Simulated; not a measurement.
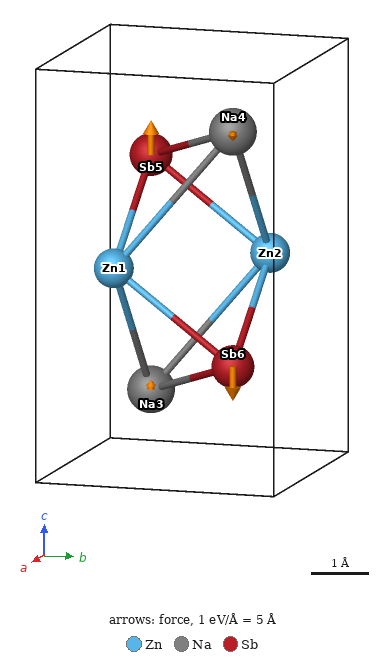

Starting geometry of crystalline NaZnSb (set up in P4/nmm) with the computed forces as orange arrows. Style: ball-and-stick. Shown: the cell of the calculation, slightly off an axis.

The start goes back to a measured structure.

These are results of DFT, PAW plane waves, PBE, not measurements.

Input file:
```yaml
crystal:
  lattice:
    - [4.445084, 0.0, 0.0]
    - [0.0, 4.445084, 0.0]
    - [0.0, 0.0, 7.498576]
  atoms:
    - { symbol: Zn, position: [0.75, 0.25, 0.5] }
    - { symbol: Zn, position: [0.25, 0.75, 0.5] }
    - { symbol: Na, position: [0.25, 0.25, 0.153] }
    - { symbol: Na, position: [0.75, 0.75, 0.847] }
    - { symbol: Sb, position: [0.25, 0.25, 0.721] }
    - { symbol: Sb, position: [0.75, 0.75, 0.279] }
  symmetry: { tolerance: 0.0003 }
kpoints:
  mp_grid: { grid: [6, 6, 4], shift: [0, 0, 0] }
magnetization:
  spin_polarized: false
scf:
  occupations: { method: methfessel_paxton, width: 0.0122 }
  lower_state_search: "off"
hamiltonian:
  pseudopotentials: { kind: paw }
  xc: pbe
basis:
  ecutwfc: 420
  fft_grid_basis: typed
relax:
  max_steps: 80
  cell: { p_target: 0.0 }
output:
  forces: true
  stress: true
  eigenvalues: true
  bader: true
  populations: true
  elf: true
  write_potential: true
  volumetric_format: npy
  dos:
    e_range: [-12, 8]
    de: 0.05
    projected: { site_lists: { Na: [Na], Sb: [Sb], Zn: [Zn] } }
  write_density: true
checkpoint:
  read: saved_state
```

Command:
```bash
dft run input.yaml --threads 2 --pin off --max-ram 2560MiB --backend cpu --events-out ev --progress --plain --runs-dir out
```

### Is this structure relaxed? If not, where do the atoms go?

It isn't relaxed: the largest force vector, on Sb atoms, is 0.12 eV/Å. The final displacements follow the starting forces only in part (cosine between the two patterns 0.61). The largest moves relative to the cell, 0.031 Å, are those of Na3 and Na4. Na4 goes along −c. Largest moves by element: Na 0.031 Å, Sb 0.012 Å. Zn stays in place. The volume changes by +1.4 %, with a = b 4.445 → 4.480 Å (+0.8 %), c 7.499 → 7.486 Å (−0.2 %). Among the contacts that change: Zn1–Sb5 2.772 → 2.792 Å, Zn1–Na3 3.422 → 3.407 Å, Na3–Sb5 3.239 → 3.252 Å, Na3–Sb6 3.282 → 3.293 Å. The space group stays P4/nmm (No. 129). Over 3 accepted moves (4 points after the start) the energy falls by 7.4 meV per cell of the calculation. Largest force component: 0.12 eV/Å at the start, 0.0075 eV/Å at the end. Pressure: 0.62 GPa at the start and −0.04 GPa at the end. At 1 point the geometry stayed and the basis and grid were re-selected for the new cell (energy shift of 0.5 meV per cell of the calculation at most each time). The run took of the order of 110 core-seconds on a shared host.
